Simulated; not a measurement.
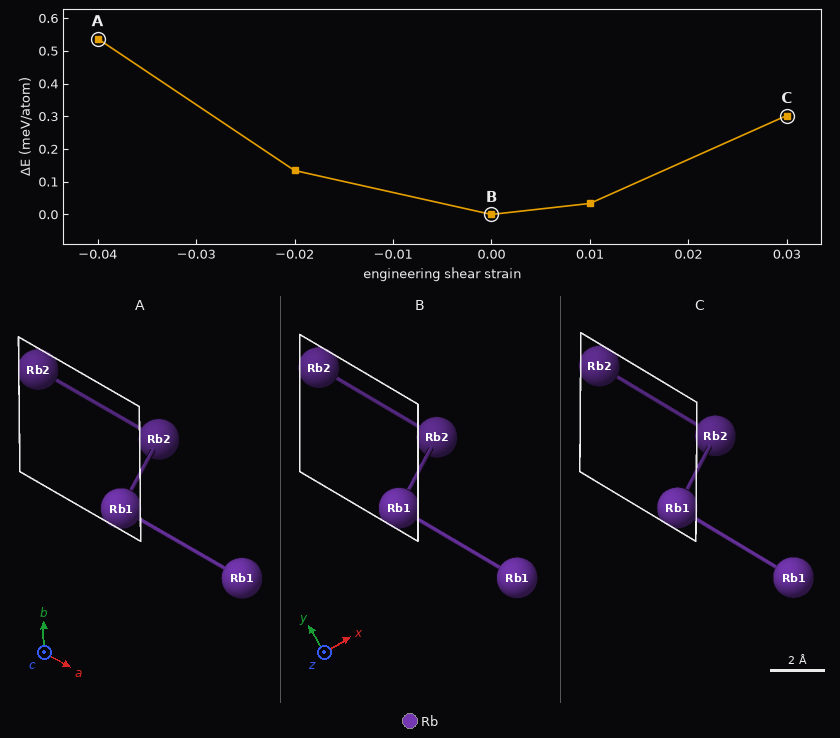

A scan of a crystal of Rb (Cmcm): the cell is strained in shear in the xy plane, with the atoms kept at their fractional coordinates. x, y and z are the Cartesian axes of the input. The lettered frames are marked on the plot. The picture is a ball-and-stick view of the cell of the calculation, repeated 2 × 1 × 1 with one cell outlined, seen along the c axis.

Computed with DFT PBEsol, scalar-relativistic, plane waves, PAW. Settings: plane-wave cutoff 420 eV; k-point mesh 12 × 12 × 6; occupations gaussian; smearing width 0.15 eV; no spin polarisation. Energies (free energies at the smearing named) are counted from the cell as listed in its source, which wasn't relaxed.

Describe the profile.

Answer. The lowest computed point lies at the strain 0.00 (0.00 meV/atom). The curvature at zero strain, (1/V) d²E/dε², is about 1.1 GPa; it is C₆₆ with clamped ions. The distortion takes the space group from Cmcm to P2_1/m. At the strain −0.04 the cell of the drawing goes a 5.118 → 5.207 Å, b 5.118 → 5.030 Å.

Timing: 5 of the runs behind this (PBEsol single point; inputs of 2 atoms) needed 21 to 42 s of wall time each (median 34 s), on one thread (processor not recorded). Launch command: `dft run input.yaml --threads 1 --pin off --max-ram 1228MiB --backend cpu --events-out ev --progress --plain --runs-dir out`. The program was a development build.
